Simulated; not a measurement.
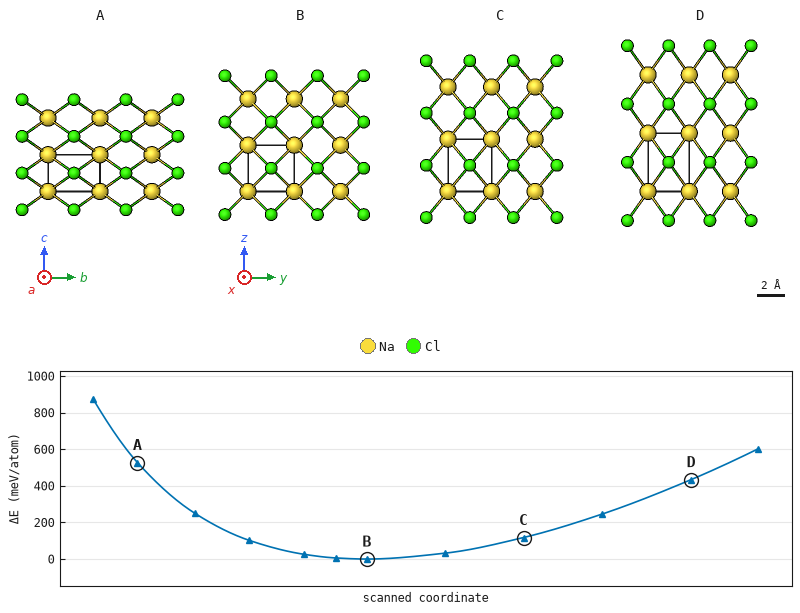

A scan of crystalline NaCl (Pm-3m) along one coordinate. x, y and z are the Cartesian axes of the input. Style: ball-and-stick. Shown: the cell of the calculation, repeated 3 × 2 × 2 with one cell outlined, along the a axis.

Theory: DFT r2SCAN, scalar-relativistic, plane waves, PAW. (plane-wave cutoff 500 eV; k-point mesh 8 × 8 × 8; occupations gaussian; smearing width 0.05 eV; no spin polarisation). Energies (free energies at the smearing named) are counted from the cell as listed in its source, which wasn't relaxed.

**What is being scanned?**

The ratio of the cell's length along z to its lengths across, counted as 1 for the reference, is changed at fixed volume (a tetragonal or Bain path), with the atoms kept at their fractional coordinates. In the frames the relative ratio is 0.707 (A), 1.00 (B), 1.20 (C), 1.414 (D). Of the computed points the lowest is at the relative ratio 1.00, 0 meV/atom. At the ends of the scan the energy is 877 meV/atom (0.65) and 603 meV/atom (1.50). The unrelaxed reference is under a pressure of −1.0 GPa. The distortion takes the space group from Pm-3m to P4/mmm. At the relative ratio 1.50 the cell of the drawing goes a 3.502 → 3.059 Å, b 3.502 → 3.059 Å, c 3.502 → 4.589 Å. The band gap on the mesh, 4.78 eV in the reference, closes at 0.65.

Cost: 12 of the runs behind this (r2SCAN single point; inputs of 2 atoms) took 3.1 to 8 s of wall time each (median 7.2 s), on one thread (processor not recorded). The program was a development build.
